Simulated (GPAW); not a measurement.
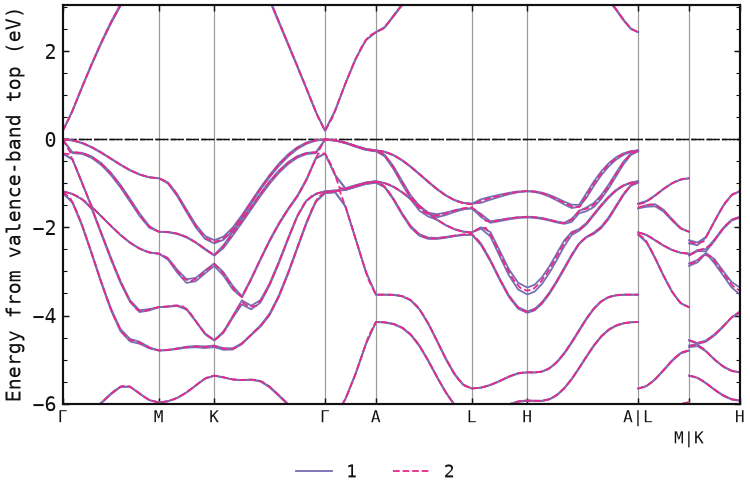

Band structures of InGaN2, space group P3m1 (No. 156), 4 atoms in the cell (a = 3.399 Å, c = 5.552 Å (hexagonal axes)), by two methods on the same cell. Each is counted from its own valence-band top.

Which curve is which? The methods: PBEsol, PBEsol+SOC.

1 is PBEsol+SOC; 2 is PBEsol. PBEsol+SOC gives a gap of 0.20 eV along the path and PBEsol gives a gap of 0.20 eV along the path. Spin-orbit coupling splits levels that are degenerate without it.

Settings. PBEsol+SOC: PAW data sets generated in the run's folder for this functional, spin-orbit coupling, no magnetisation, 9×9×5 k mesh, 800 eV cutoff, Fermi-Dirac smearing of 0.05 eV (GPAW 26.7.0). PBEsol: PAW data sets generated in the run's folder for this functional, no spin polarisation, no spin-orbit coupling, 7×7×4 k mesh, 800 eV cutoff, Fermi-Dirac smearing of 0.05 eV (GPAW 26.7.0).

The cell is at −4 GPa in PBEsol and −4 GPa in PBEsol+SOC. LDA, GGA and most meta-GGA functionals understate gaps. The cell comes from a database of computed structures, and whether it is the stable form of this composition wasn't checked. PBEsol+SOC: spin-orbit coupling was added after a scalar SCF, so levels and gaps hold it while energy, forces, pressure and moments don't. PBEsol+SOC: this program's spin-orbit splittings come out too wide for heavy elements.

Of two timed runs behind this (PBEsol band structure; inputs of 4 atoms), the shorter took 2.1 min of wall time and the longer 2.7 min, on one thread of Arm Neoverse V1 or Arm Neoverse V2. The hosts were shared, so the times are rough.
